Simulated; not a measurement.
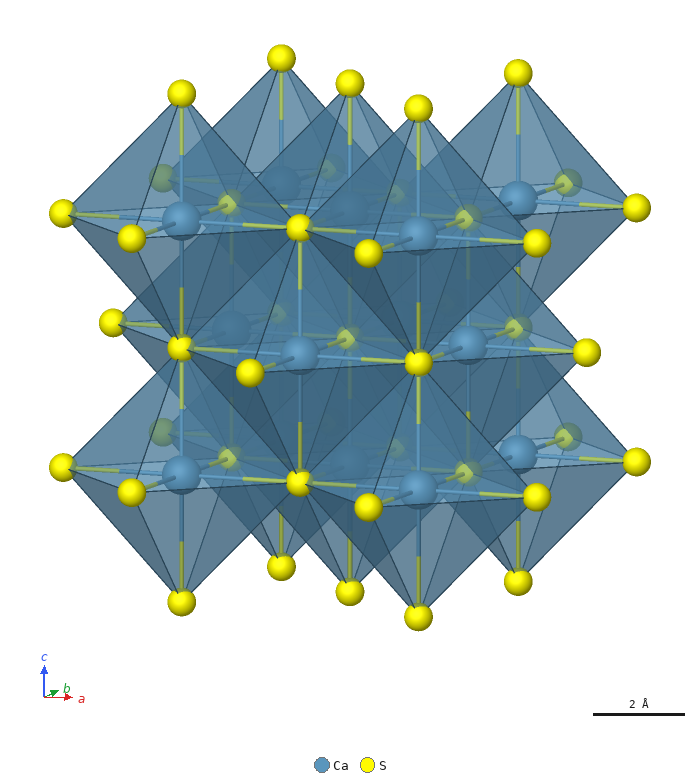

The input geometry (polyhedral view of the cell 4 times as large as that of the calculation, set on its symmetry axes, seen slightly off an axis; polyhedra are completed across the faces of the cell).

# Wannier-function calculation of CaS

The run: Wannier-function calculation of CaS (2 atoms in the cell). Method and program: maximally localised Wannier functions of PBE bands, plane waves, PAW, no spin polarisation.

The structure derives from an entry of the Crystallography Open Database. The geometry comes from this level: r2SCAN. It belongs to a series of runs on one base structure; here: anion s p.

### Input file
```yaml
crystal:
  lattice:
    - [0.0, 2.8479357439, 2.8479357439]
    - [2.8479357439, 0.0, 2.8479357439]
    - [2.8479357439, 2.8479357439, 0.0]
  atoms:
    - { symbol: Ca, position: [0.0, 0.0, 0.0] }
    - { symbol: S, position: [0.5, 0.5, 0.5] }
kpoints:
  mp_grid: { grid: [6, 6, 6] }
  band_path:
    path:
      - [[0.0, 0.0, 0.0], [0.5, -3.242826608513e-35, 0.5], [0.625, 0.25, 0.625]]
      - [[0.375, 0.375, 0.75], [0.0, 0.0, 0.0], [0.5, 0.5, 0.5], [0.5, 0.25, 0.75], [0.5, -3.242826608513e-35, 0.5]]
    npoints: 10
hamiltonian:
  xc: pbe
scf:
  occupations: { method: fixed }
  n_extra_bands: 6
output:
  forces: false
  stress: false
  eigenvalues: true
  wannier:
    kmesh: [6, 6, 6]
    projections: [{ species: S, l: s }, { species: S, l: p }]
    minimise: true
    write_hr: true
    conv_tol: 1.0e-08
    max_iter: 3000
  write_density: true
  write_potential: true
  elf: true
  volumetric_format: npy
```

### File wannier.win
```
! dft wannier90 interface
! projections by site (counted from 0) and shell: 1 3S, 1 3P
! states of the run's bands (counted from 1): 5-8
! their least projectability: 0.9226
num_bands = 4
num_wann  = 4
num_iter  = 2000
conv_tol = 1e-8
conv_window = 5
guiding_centres = true
write_hr = true

begin unit_cell_cart
Ang
                      0.0             2.8479357439             2.8479357439
             2.8479357439                      0.0             2.8479357439
             2.8479357439             2.8479357439                      0.0
end unit_cell_cart

begin atoms_frac
Ca                       0.0                      0.0                      0.0
S                        0.5                      0.5                      0.5
end atoms_frac

mp_grid = 6 6 6
```

Run on 4 threads of Intel Xeon (Granite Rapids), 64 GiB of memory available, shared host.

Run as:
```bash
dft run input.yaml --threads 4 --pin off --max-ram 3686MiB --backend cpu --events-out ev --progress --plain --runs-dir out
```

### The program's output
```
scf.n_extra_bands = 6 over 8 filled bands (N_el = 16.0): the run solves 14 bands
Engine: dft, x86_64-unknown-linux-gnu
Pseudopotentials: kind: paw
Pseudopotential: Ca, paw, valence charge 10, recommended cutoff 420 eV (normal), Ca.paw
Pseudopotential: S, paw, valence charge 6, recommended cutoff 420 eV (normal), S.paw
Functional definition: PBE
  parameter kappa = 0.804
  parameter beta = 0.06672455060314922
  exchange = pbe_x(kappa = kappa, mu = beta*pi^2/3)
  correlation = pbe_c(beta = beta)
Crystal: 2 atoms, lattice volume = 46.198 Å³
Basis set: ecut = 420 eV, 893 PW (Γ)
Bands: 14, of which v1, the nominal top of the filled ones, is band 8 counted from 1 (7 counted from 0)
Symmetry: 48 space group operations
Space group: Fm-3m (ITA 225), of the structure as read, at distance tolerance 3.6e-5 Å
k-points: 16 of 216
Non-local potential: Ca, projectors of the file, l = 0: 3, l = 1: 2, l = 2: 2
Non-local potential: S, projectors of the file, l = 0: 2, l = 1: 2, l = 2: 2
PAW form: soft (Blöchl's): semilocal exchange-correlation on the pseudo side does not see the compensation charge
PAW one-centre angular grid: Ca, 110 points (default); XC on 64 Gauss nodes
PAW one-centre angular grid: S, 110 points (default); XC on 64 Gauss nodes
Initial density: superposition of atomic densities (neutral atoms: chi_scale 0, normalization atom), corrected by the library's trained network
Initial wavefunctions: pseudopotential atomic-orbital guess
Functional: x = pbe(κ = 0.804, μ = 0.2195149727645171), c = pbe(β = 0.06672455060314922)
SCF iter   1: F=—  HF=-2723.261087 eV  |F-HF|=—  |Δ(HF+E_count)|=         —  Δρ=3.29e-4  dr2=2.79e-5  ethr=1.77e-3  ⟨swp⟩=4.8  Hψ=1197  notcnv=0  defer=31
preconditioner: auto → none  [insulator: Δε(μ)=2.358 eV  Ē_g=16.903 eV  n_scr=14 (ndim 8)  ℏωp=20.4 eV  f_vac=0.000  ε∞_Penn≈2.5]
SCF iter   2: F=—  HF=-2723.261000 eV  |F-HF|=—  |Δ(HF+E_count)|=   8.78e-5  Δρ=3.12e-4  dr2=7.13e-5  ethr=1.75e-7  ⟨swp⟩=3.0  Hψ=552  notcnv=0  defer=60
SCF iter   3: F=—  HF=-2723.260995 eV  |F-HF|=—  |Δ(HF+E_count)|=   4.53e-6  Δρ=1.02e-4  dr2=2.56e-6  ethr=1.75e-7  ⟨swp⟩=2.7  Hψ=341  notcnv=0  defer=62
SCF iter   4: F=—  HF=-2723.261010 eV  |F-HF|=—  |Δ(HF+E_count)|=   1.52e-5  Δρ=5.49e-5  dr2=1.84e-6  ethr=1.60e-8  ⟨swp⟩=2.0  Hψ=326  notcnv=0  defer=63
SCF iter   5: F=—  HF=-2723.261011 eV  |F-HF|=—  |Δ(HF+E_count)|=   4.76e-7  Δρ=2.55e-5  dr2=4.91e-7  ethr=1.15e-8  ⟨swp⟩=2.2  Hψ=238  notcnv=0  defer=63
SCF iter   6: F=-2723.261011 eV  HF=-2723.261011 eV  |F-HF|=5.31e-8  |Δ(HF+E_count)|=   7.36e-8  Δρ=8.66e-6  dr2=6.14e-8  ethr=6.25e-10  ⟨swp⟩=6.2  Hψ=1307  notcnv=0
SCF 1 converged in 6 iterations: F = -2723.261011 eV  dr2 = 6.14e-8
  greatest PAW one-centre occupation: 0.995 electrons in one spin orbital (limit 2), on the Ca atom at site 0 (counted from 0), in its partial waves of l = 0
```

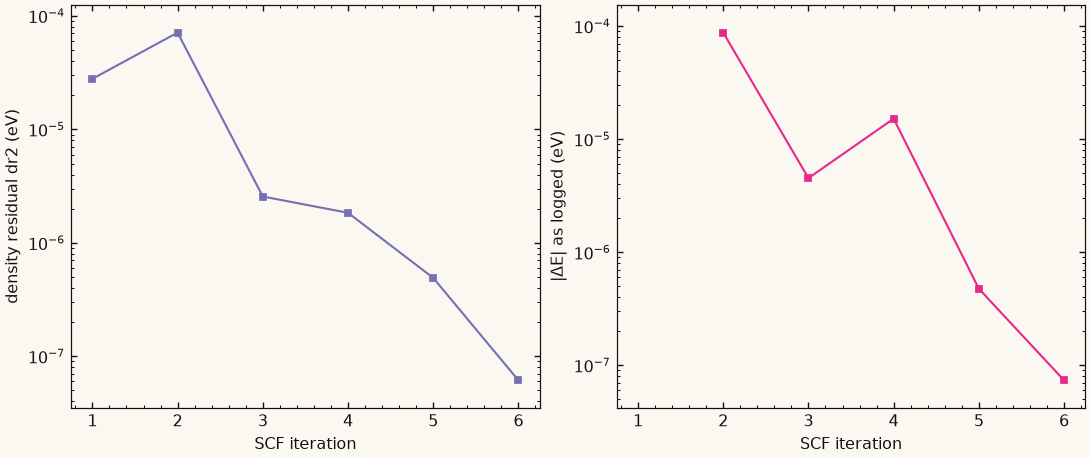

Convergence of the self-consistent field: density residual dr2 and size of the energy change against the SCF iteration. The residual comes down, with one marked jump up, by a factor of about 2.5, at step 2.

```
NSCF: frozen V_eff on 62 k-points
NSCF: frozen V_eff on 19 k-points
the Wannier pass solved 19 of the 216 points of its mesh, and has the states at the others by symmetry: states obtained by the crystal's operations at points that were solved too leave a residual of 3.29e-13 eV (read by the count's bands and the next), within 4.17e-6 eV
SCF converged after 6 iterations
Free energy (F): -2723.261011 eV
Harris-Foulkes:  -2723.261011 eV  (|F-HF|=5.31e-8)
Internal energy: -2723.261011 eV  (E = F + TS)
E sigma→0 (E₀):  -2723.261011 eV
Fermi energy:    5.964593 eV
--- Per-component energies (eV) ---
  E_band       = -134.710417
  E_kinetic    = 386.549661
  E_local      = -823.957854  (includes V_loc(G=0)·N_el)
  E_nonlocal   = 91.670939
  E_hartree    = 270.666076
  E_xc         = -236.043269
  E_vxc        = -260.850107  (∫ρ·V_xc dr)
  E_paw        = -1458.667807  (= ΣΔE_a)
  E_vpaw       = -69.457789  (= ΣTr[D̂ρ^β])
  E_aug_tail   = -0.000004  (compensation charges beyond the density's cutoff)
  E_ewald      = -953.478753
  E_smearing   = -0.000000  (= −TS)
  E_closure    = -0.000000  (closes the sum)
  Σ components = -2723.261011   (vs F -2723.261011, Δ=0.00e0)
--- Band table (eV; the first three rows and the last of 16) ---
  k-point 0: bands = ["-33.2488", "-14.2274", "-14.2274", "-14.2274", "-5.3536", "5.9646", "5.9646", "5.9646", "10.1159", "10.1283", "10.1283", "10.1283", "10.7163", "10.7163"]
  k-point 1: bands = ["-33.2459", "-14.2699", "-14.2307", "-14.2307", "-5.1691", "4.9242", "5.5998", "5.5998", "10.1384", "10.5155", "10.5155", "11.3420", "11.4130", "11.4130"]
  k-point 2: bands = ["-33.2403", "-14.3526", "-14.2372", "-14.2372", "-4.7691", "3.4817", "5.0423", "5.0423", "10.4994", "11.4414", "11.4414", "12.6300", "12.9190", "12.9190"]
  k-point 15: bands = ["-33.2339", "-14.3306", "-14.2940", "-14.2831", "-4.6457", "3.9085", "4.5633", "4.5874", "9.6374", "11.8583", "11.8669", "12.4824", "12.7515", "13.8035"]
Wannier search: line search 1 of at most 3000: gauge-dependent spread (as the search counts it) 2.0708121 Å², largest recent change 3.5e-2 Å² and fall left 1.4e-5 Å² against conv_tol 1.0e-8 Å², 0 stops escaped
```

### File rho_z.tsv
```
# z_ang	rho[e/angstrom^3]
# format = dft-planar-average/11
# lattice	0.000000000	2.847935744	2.847935744
# lattice	2.847935744	0.000000000	2.847935744
# lattice	2.847935744	2.847935744	0.000000000
# sites	2
# site	20	0.000000000	0.000000000	0.000000000
# site	16	2.847935744	2.847935744	2.847935744
0.000000	6.117082e-1
0.149170	5.915436e-1
0.298340	5.342253e-1
0.447510	4.508836e-1
0.596680	3.610384e-1
0.745850	2.864708e-1
0.895020	2.417438e-1
1.044190	2.290666e-1
1.193360	2.401689e-1
1.342530	2.619673e-1
1.491700	2.823629e-1
1.640870	2.944557e-1
1.790040	2.980707e-1
1.939210	2.977035e-1
2.088380	2.977035e-1
2.237550	2.980707e-1
2.386720	2.944557e-1
2.535890	2.823629e-1
2.685060	2.619673e-1
2.834230	2.401689e-1
2.983400	2.290666e-1
3.132569	2.417438e-1
3.281739	2.864708e-1
3.430909	3.610384e-1
3.580079	4.508836e-1
3.729249	5.342253e-1
3.878419	5.915436e-1
```

### File v_z.tsv
```
# z_ang	v_es[eV]	v_tot[eV]
# format = dft-planar-average/11
# xc	pbe
# density_cutoff_ev	1680
# datasets	Ca=:simpson_from_first_knot:soft	S=:simpson_from_first_knot:soft
# lattice	0.000000000	2.847935744	2.847935744
# lattice	2.847935744	0.000000000	2.847935744
# lattice	2.847935744	2.847935744	0.000000000
# sites	2
# site	20	0.000000000	0.000000000	0.000000000
# site	16	2.847935744	2.847935744	2.847935744
0.000000	-4.674929e-1	-1.003462e1
0.149170	-2.050222e-1	-9.739068e0
0.298340	5.432303e-1	-8.898852e0
0.447510	1.659164e0	-7.652310e0
0.596680	2.955725e0	-6.208182e0
0.745850	4.197038e0	-4.822188e0
0.895020	5.136141e0	-3.779860e0
1.044190	5.529742e0	-3.372617e0
1.193360	5.298566e0	-3.688731e0
1.342530	4.663615e0	-4.482501e0
1.491700	4.010376e0	-5.364651e0
1.640870	3.573500e0	-6.095780e0
1.790040	3.357447e0	-6.599834e0
1.939210	3.277191e0	-6.855291e0
2.088380	3.277191e0	-6.855291e0
2.237550	3.357447e0	-6.599834e0
2.386720	3.573500e0	-6.095780e0
2.535890	4.010376e0	-5.364651e0
2.685060	4.663615e0	-4.482501e0
2.834230	5.298566e0	-3.688731e0
2.983400	5.529742e0	-3.372617e0
3.132569	5.136141e0	-3.779860e0
3.281739	4.197038e0	-4.822188e0
3.430909	2.955725e0	-6.208182e0
3.580079	1.659164e0	-7.652310e0
3.729249	5.432303e-1	-8.898852e0
3.878419	-2.050222e-1	-9.739068e0
```

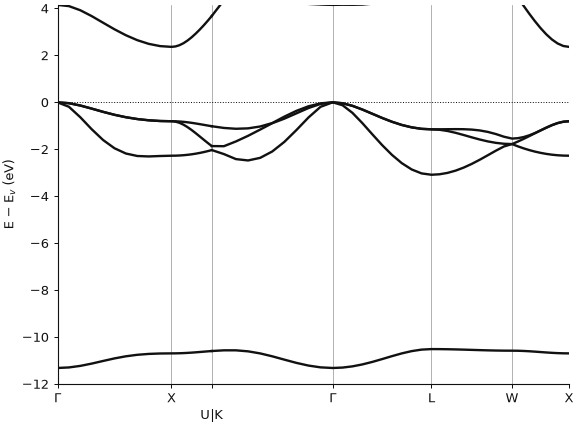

Band structure along Γ–X–U|K–Γ–L–W–X, with energies from the valence-band top. There is a gap of 2.36 eV on this path, indirect, from Γ to X.

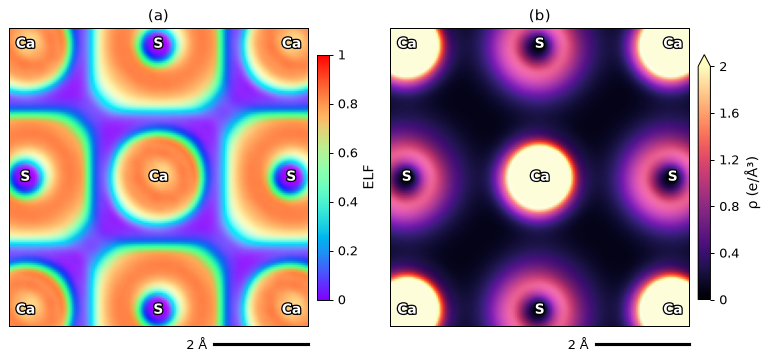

(a) electron localisation function; (b) valence pseudo-density on the (100) plane of the conventional cell. The section cuts through Ca and S sites. Ca–S (2.85 Å): the density is about 0.2 e/Å³ at the midpoint, with its minimum of 0.17 e/Å³ about 1.3 Å from Ca; the ELF is about 0.30 at the midpoint, which marks ionic bonding with no shared pair. Away from the nuclei the density in this plane falls to 0.05 e/Å³ at its lowest. The strong features right at Ca lie inside the PAW spheres (semicore, d or f shells) and say nothing about bonding. The plotted fields are those of the smooth pseudo-waves, so they aren't physical inside the PAW spheres.

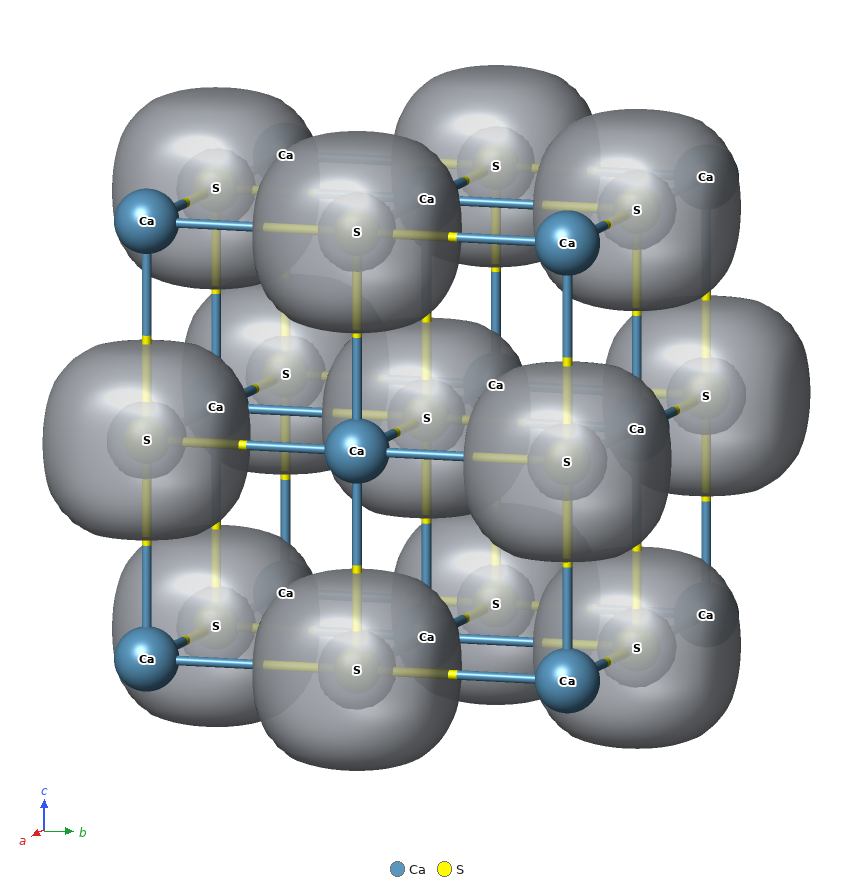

Isosurface of the electron localisation function at 0.65 (grey), seen slightly off an axis. Core shells and regions of very low density are left out. Sticks mark near contacts. The outline is the cell set on symmetry axes.

### Results in brief

```json
{"quantity": "outcome", "value": "converged"}
{"quantity": "space group (tolerance 0.01 Å)", "value": "Fm-3m (225)"}
{"quantity": "electrons treated", "value": "16"}
{"quantity": "free energy", "value": "−2723.2610 eV"}
{"quantity": "total spread of the Wannier functions", "value": "6.432 Å²"}
{"quantity": "Fermi energy", "value": "5.965 eV"}
{"quantity": "gap on the k-point mesh", "value": "2.36 eV"}
{"quantity": "wall time", "value": "0.6 s (CPU time 1.7 s)"}
{"quantity": "peak memory", "value": "0.35 GiB"}
```
